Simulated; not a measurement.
## A series of single points on Al$_{2}$O$_{3}$

System: Al$_{2}$O$_{3}$ (Amm2, 5 atoms in the cell).
Method: DFT LDA, scalar-relativistic, plane waves, PAW, no spin polarisation.

The 8 runs differ only in the geometry, by a shift of atoms along one path in a fixed cell. The shift s is measured from run 5: O4 moves along the Cartesian direction (0.00, −1.00, 0.00). The structure derives from a Materials Project entry.

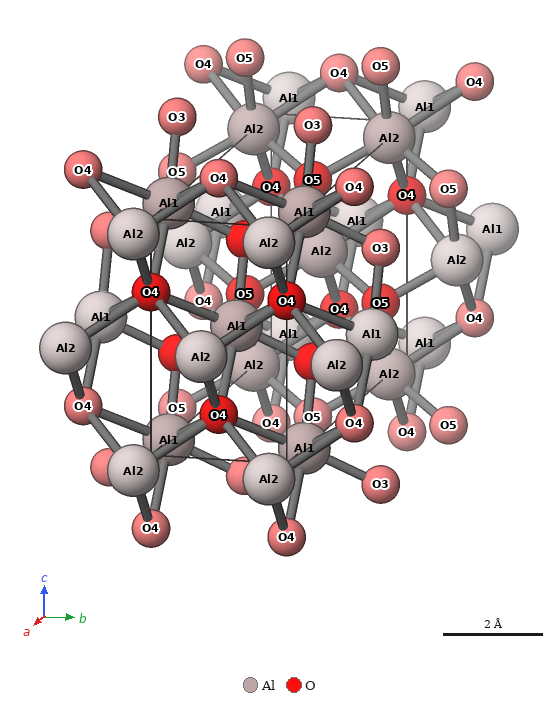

Figure 1. The structure of run 5 (ball-and-stick view of the cell 2 times as large as that of the calculation, set on its symmetry axes, seen slightly off an axis; neighbours outside the cell are drawn fainter; atoms are numbered from 1 in the order of the input).

### Input of run 5
```yaml
crystal:
  lattice:
    - [2.8381078609, 0.0, 0.0]
    - [-1.4190539305, 2.4578735062, 0.0]
    - [0.0, 0.0, 9.339949059]
  atoms:
    - { symbol: Al, position: [0.0, 0.0, 0.1469612859] }
    - { symbol: Al, position: [0.0, 0.0, 0.8530387141] }
    - { symbol: O, position: [0.3333333333, 0.6666666667, 0.2184227737] }
    - { symbol: O, position: [0.6895523033, 0.3791046066, 0.0] }
    - { symbol: O, position: [0.3333333333, 0.6666666667, 0.7815772263] }
basis:
  ecutwfc: 420
kpoints:
  mp_grid: { grid: [12, 12, 4] }
hamiltonian:
  xc: lda
scf:
  occupations: { method: gaussian, width: 0.05 }
output:
  forces: true
  stress: true
  eigenvalues: true
```

Command:
```bash
dft run input.yaml --threads 1 --pin off --max-ram 2560MiB --backend cpu --events-out ev --progress --plain --runs-dir out
```

Lattice vectors (Å) and fractional positions of run 5:
```
   2.838108    0.000000    0.000000
  -1.419054    2.457874    0.000000
   0.000000    0.000000    9.339949
Al  0.000000  0.000000  0.146961
Al  0.000000  0.000000  0.853039
O   0.333333  0.666667  0.218423
O   0.689552  0.379105  0.000000
O   0.333333  0.666667  0.781577
```

Run 3 differs from it as follows:
```diff
-    - { symbol: O, position: [0.6895523033, 0.3791046066, 0.0] }
+    - { symbol: O, position: [0.7353235766, 0.4706471532, 0.0] }
```

### Results, with one run withheld

```csv
run,shift s of O4 (Å),"free energy per atom, from the lowest run given (meV)",pressure (GPa),gap on the mesh (eV),force along the path (eV/Å)
1,−0.3375,60.44,5.43,4.95,1.453
2,−0.2813,45.33,4.04,5.00,1.241
3,−0.2250,?,?,?,?
4,−0.1125,12.48,1.19,5.12,0.722
5,0.0000,0.00,0.25,5.17,0.382
6,0.2250,0.34,0.21,5.16,−0.426
7,0.3375,15.04,0.85,5.10,−0.884
8,0.4500,40.22,1.78,4.99,−1.356
```

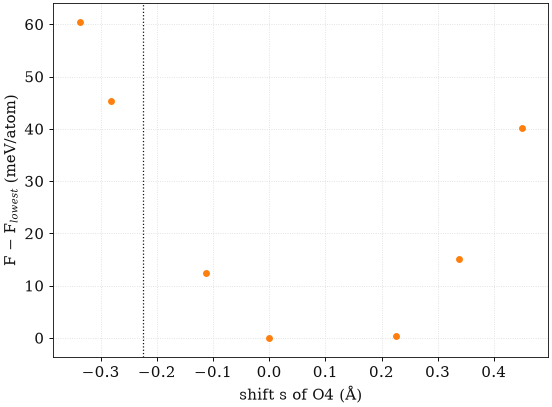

Figure 2. Free energy per atom of the runs given; the dotted line marks run 3.

Estimate the energy of run 3 from the others.

A cubic polynomial in the coordinate, fitted to the 7 runs given, misses them by at most 0.35 meV per atom. With x = s − 0.0402, it reads F = −2.6936 − 48.932 x + 341.69 x² + 80.484 x³ (meV per atom). At run 3 it gives 32.81 meV per atom, and the run itself gives 32.43. The slope of the fit gives a force −dF/ds of 1.066 eV/Å along the path (summed over the atoms that move), and the printed forces give 1.055 eV/Å. The fit has its minimum at s = 0.1101 Å. The gap on the mesh lies between 4.95 eV (run 1) and 5.17 eV (run 5); run 3 has 5.05 eV. These are gaps of this functional on this mesh, which can miss the band edges; they aren't the measured gap.

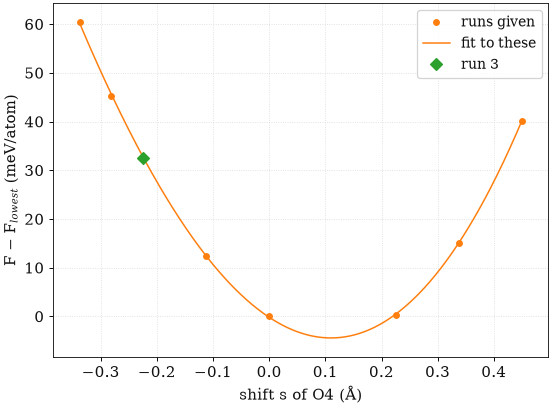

Figure 3. The fit and the withheld run.

### Output, shortened to warnings, some set-up lines, iterations and results (run 3)
```
Basis set: ecut = 420 eV, 1279 PW (Γ)
Symmetry: 4 space group operations
k-points: 129 of 576 (time reversal used)
Initial density: superposition of atomic densities (neutral atoms: chi_scale 0, normalization atom), corrected by the library's trained network
[...]
SCF iter   1: F=—  HF=-2698.412141 eV  |F-HF|=—  |Δ(HF+E_count)|=         —  Δρ=1.41e-2  dr2=1.20e-1  ethr=1.77e-3  ⟨swp⟩=8.4  Hψ=15836  notcnv=0
SCF iter   2: F=—  HF=-2698.382235 eV  |F-HF|=—  |Δ(HF+E_count)|=   2.99e-2  Δρ=7.21e-3  dr2=1.84e-2  ethr=4.99e-4  ⟨swp⟩=2.8  Hψ=5344  notcnv=0  defer=129
SCF iter   3: F=—  HF=-2698.377173 eV  |F-HF|=—  |Δ(HF+E_count)|=   5.06e-3  Δρ=1.57e-3  dr2=9.86e-4  ethr=7.68e-5  ⟨swp⟩=2.4  Hψ=4300  notcnv=0
SCF iter   4: F=—  HF=-2698.378379 eV  |F-HF|=—  |Δ(HF+E_count)|=   1.21e-3  Δρ=1.02e-3  dr2=5.83e-4  ethr=4.11e-6  ⟨swp⟩=3.7  Hψ=5326  notcnv=0
SCF iter   5: F=—  HF=-2698.378332 eV  |F-HF|=—  |Δ(HF+E_count)|=   4.68e-5  Δρ=1.55e-4  dr2=1.02e-5  ethr=2.43e-6  ⟨swp⟩=2.4  Hψ=3609  notcnv=0
SCF iter   6: F=—  HF=-2698.378340 eV  |F-HF|=—  |Δ(HF+E_count)|=   7.48e-6  Δρ=4.52e-5  dr2=1.02e-6  ethr=4.25e-8  ⟨swp⟩=3.0  Hψ=4448  notcnv=0
SCF iter   7: F=—  HF=-2698.378341 eV  |F-HF|=—  |Δ(HF+E_count)|=   1.66e-6  Δρ=1.75e-5  dr2=1.02e-7  ethr=4.17e-10  ⟨swp⟩=6.8  Hψ=12754  notcnv=0
SCF iter   8: F=-2698.378341 eV  HF=-2698.378341 eV  |F-HF|=8.89e-10  |Δ(HF+E_count)|=   1.65e-9  Δρ=1.64e-6  dr2=1.71e-9  ethr=4.17e-10  ⟨swp⟩=5.8  Hψ=9567  notcnv=0
SCF 1 converged in 8 iterations: F = -2698.378341 eV  dr2 = 1.71e-9
SCF converged after 8 iterations
Free energy (F): -2698.378341 eV
Harris-Foulkes:  -2698.378341 eV  (|F-HF|=8.89e-10)
Internal energy: -2698.378341 eV  (E = F + TS)
E sigma→0 (E₀):  -2698.378341 eV
Fermi energy:    4.338565 eV
--- Per-component energies (eV) ---
  E_band       = -106.882257
  E_kinetic    = 587.849270
  E_local      = -2726.779226  (includes V_loc(G=0)·N_el)
  E_nonlocal   = 170.807504
  E_hartree    = 1163.758420
  E_xc         = -301.360759
  E_vxc        = -344.988723  (∫ρ·V_xc dr)
  E_paw        = -1330.654978  (= ΣΔE_a)
  E_vpaw       = -121.294664  (= ΣTr[D̂ρ^β])
  E_aug_tail   = 0.007633  (compensation charges beyond the density's cutoff)
  E_ewald      = -262.408403
  E_core_change = 0.402198  (= ΣΔE_core)
  E_smearing   = -0.000000  (= −TS)
  E_closure    = 0.000000  (closes the sum)
  Σ components = -2698.378341   (vs F -2698.378341, Δ=0.00e0)
--- Forces (eV/Å), atoms counted from 1 ---
  atom   1  Al    -0.00000000     0.05160146     0.50902855
  atom   2  Al    -0.00000000     0.05160146    -0.50902855
  atom   3  O     -0.00000000     0.47596384     0.14971397
  atom   4  O      0.00000000    -1.05514096     0.00000000
  atom   5  O     -0.00000000     0.47596384    -0.14971397
  max |Σ_I F_I| component: 1.04e-5 eV/Å
--- Stress (GPa, compression-positive) ---
        9.064860       0.000000       0.000000
        0.000000      -5.331602       0.000000
        0.000000       0.000000       4.900329
  P = ⅓ Tr σ = 2.8779 GPa (28.779 kbar)
```

Cost: 8 timed runs behind this (LDA single point; inputs of 5 atoms) needed 12 to 14 s of wall time each (median 13 s), on one thread of Intel Xeon Platinum 8259CL (Skylake/Cascade Lake). The hosts were shared with other jobs. The program was a development build.
